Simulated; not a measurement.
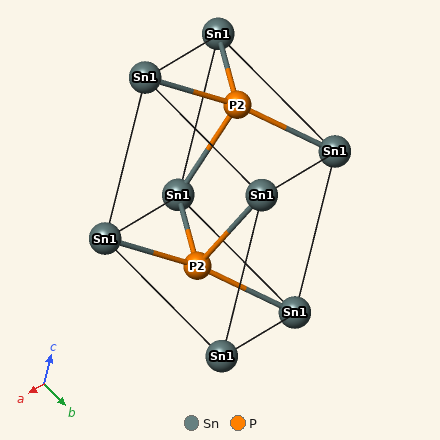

The system is SnP (I4mm, No. 107; 2 atoms in the cell); the picture shows the reference structure. The energy is mapped over the lattice constants a and c of the conventional cell. Coordinates scanned: (1) lattice constant a (and b); (2) lattice constant c. Nothing is relaxed (fractional coordinates fixed). The grid has 5 × 5 points. Energies are in meV/atom, from the lowest grid point. The calculation used DFT PBEsol, scalar-relativistic, plane waves, PAW. Settings: cutoff 420 eV, k-mesh 16×16×16, gaussian smearing 0.15 eV, no spin polarisation.

Its coordinates:

```yaml
crystal:
  lattice:
    - [-1.91050, 1.91050, 2.96883]
    - [1.91050, -1.91050, 2.96883]
    - [1.91050, 1.91050, -2.96883]
  atoms:
    - { symbol: Sn, position: [0.99417, 0.99417, 0.00000] }
    - { symbol: P, position: [0.43383, 0.43383, 0.00000] }
```

The input of one point:

```yaml
crystal:
  lattice:
    - [-1.9104994344, 1.9104994344, 2.9688320412]
    - [1.9104994344, -1.9104994344, 2.9688320412]
    - [1.9104994344, 1.9104994344, -2.9688320412]
  atoms:
    - { symbol: Sn, position: [0.9941720231, 0.9941720231, 0.0] }
    - { symbol: P, position: [0.4338279769, 0.4338279769, 0.0] }
basis:
  ecutwfc: 420
kpoints:
  mp_grid: { grid: [16, 16, 16] }
hamiltonian:
  xc: pbesol
scf:
  occupations: { method: gaussian, width: 0.15 }
output:
  forces: true
  stress: true
  eigenvalues: true
  write_density: true
  write_potential: true
  elf: true
  volumetric_format: npy
```

Range: lattice constant a (and b) from 3.706 to 3.936 Å; lattice constant c from 5.641 to 6.234 Å.

**What landscape does the calculation give?**

The lowest grid point is at lattice constant a (and b) = 3.821 Å, lattice constant c = 5.938 Å. It is the only kind of minimum in the scanned range. The highest grid point, lattice constant a (and b) = 3.706 Å, lattice constant c = 5.641 Å, lies 75.2 meV/atom above the lowest. Round the minimum the two coordinates are weakly coupled (coupling 0.10 in units of the two stiffnesses).

```tsv
lattice constant c ↓, lattice constant a (and b) →	3.706	3.764	3.821	3.878	3.936
6.234	51.6	29.5	24.5	34.1	55.9
6.086	36.5	13.0	6.7	15.0	35.5
5.938	32.5	7.7	0.0	6.8	25.7
5.789	43.7	17.3	8.0	13.0	29.9
5.641	75.2	46.8	35.3	37.7	51.4
```

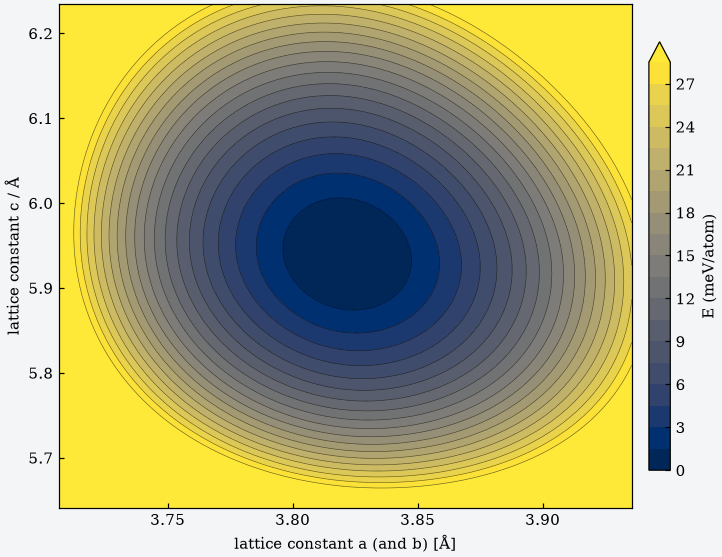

The picture shows filled contours, one colour for all values above the top of the scale. Between grid points the surface is interpolated.

The whole map (25 points run) took 8 min on 1 thread of Arm Neoverse V2 (shared host).
